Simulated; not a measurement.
# GaGeTe (R-3m): equation of state

Aim: energy against volume of GaGeTe in PBEsol, for its equilibrium volume and stiffness.

Everything below comes from runs of the program. Logs are shortened: lines on timing, memory, paths and dates and some standing lists are left out, and cuts for length are marked.

## (1) The structure

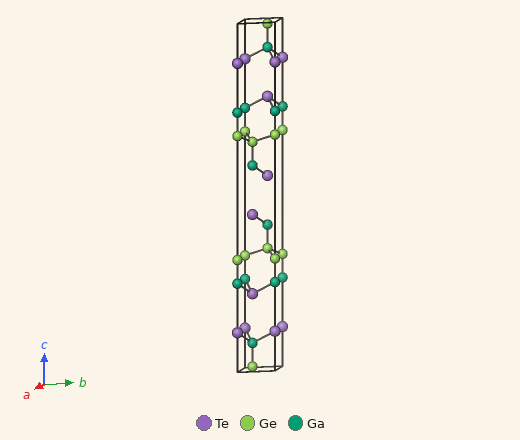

The structure, seen slightly off an axis (tellurium purple, germanium green, gallium teal).

The cell is a database's computed one.

## (2) Equation of state, PBEsol

Potentials or basis: all-electron LAPW, scalar-relativistic.

This step only gathers the single runs of the series.

What came out:

| Item | Value |
| --- | --- |
| Equilibrium volume | 28.40 Å³/atom |
| Bulk modulus at fixed shape and positions | 51 GPa |
| Pressure derivative of the bulk modulus | 4.8 |

Energy against volume, from the lowest point:
```tsv
volume (Å³/atom)	energy (meV/atom)
27.010	11.53
27.584	3.59
28.159	0.00
28.734	0.28
29.308	4.02
29.883	10.82
30.458	20.34
```

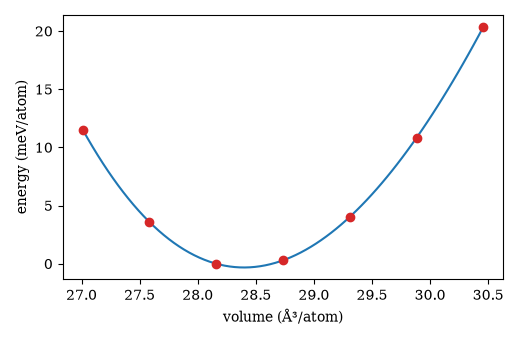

The points and the Birch-Murnaghan fit.

Caveat: the cell was scaled at fixed shape and fractional positions, which overstates the stiffness of a crystal with free parameters, most of all of layers and chains.

Timing: a run of the PBEsol equation of state behind this (6 atoms in its input) took 6.3 min of wall time on 4 threads of Intel Xeon Platinum 8375C (Ice Lake). The host was shared with other jobs. The program was a development build.
